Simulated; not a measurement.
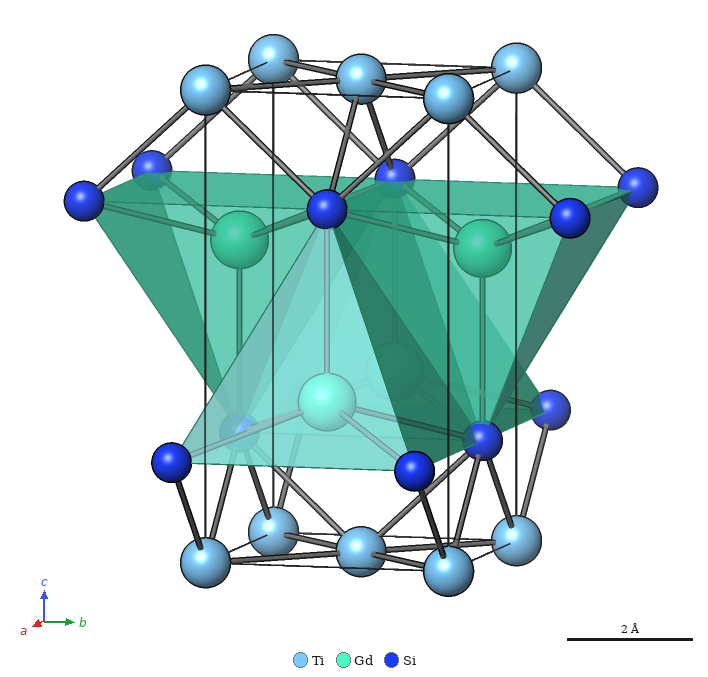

The crystal in a polyhedral representation, seen slightly off an axis. The conventional unit cell is drawn as a box. A few atoms beyond the faces are included. Cell: a = 4.04 Å, b = 4.04 Å, c = 7.64 Å, α = 90.00°, β = 90.00°, γ = 90.00°.

Where the cell comes from: a structure as deposited in the Crystallography Open Database, scaled to 99.9 % of the listed volume. No relaxation was applied. It was the input of a calculation with the program.

Question: Describe the crystal.

Answer: The material is GdTiSi. Space group P4/nmm (No. 129), lattice primitive tetragonal. This arrangement goes by the name PbFCl type. In the cell are 2 Gd, 2 Ti, 2 Si, which makes 2 formula units. Ti is linked to four Ti and four Si (about 2.9 Å to Ti, 2.7 Å to Si). Gd bonds to five Si at about 3.0 to 3.1 Å. Around each Si lie five Gd and four Ti (about 3.0 to 3.1 Å to Gd, 2.7 Å to Ti). The bonds build a three-dimensional framework.

Calculation details: unnamed code, DFT, PAW plane waves, r2SCAN+U; E_cut = 500 eV, a 6×6×3 sampling of the Brillouin zone, Fermi-Dirac smearing of 0.1 eV, U_eff = 2.73 eV on Gd f, U_eff = 6.33 eV on Ti d, collinear spins.

Question: Which atoms carry magnetic moments in this run, and how do they order?

Answer: The state reached is ferrimagnetic. Sizes: Gd 7.3 μB and Ti 1.5 to 1.8 μB; net moment 16.0 μB in the run's cell of 6 atoms.

Question: What is the band gap, if any?

Answer: A metal: bands cross the Fermi level.

Question: List the Bader charges.

Answer: Gd +1.28 e; Ti +0.76 to +1.00 e; Si -2.16 e.

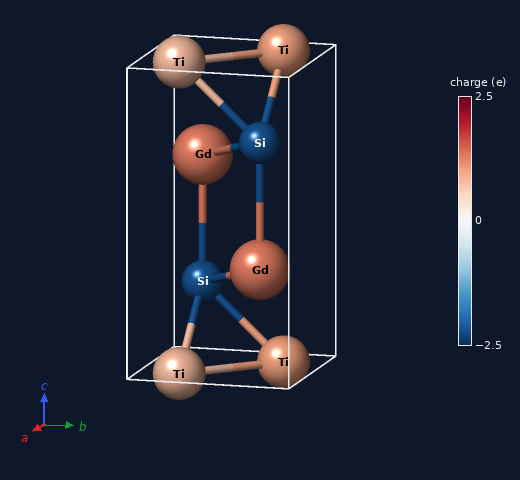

The atoms coloured by those charges. The run's cell of 6 atoms is drawn, so axes and origin can differ from the first picture.

Question: Is the structure in equilibrium?

Answer: No. The largest force is 1.07 eV/Å, on Gd. The pressure is 11.7 GPa, so the cell would expand.

Time and hardware: the run behind this (6 atoms in its input) took 4.8 min of wall time on one thread (processor not recorded). The program was a development build.
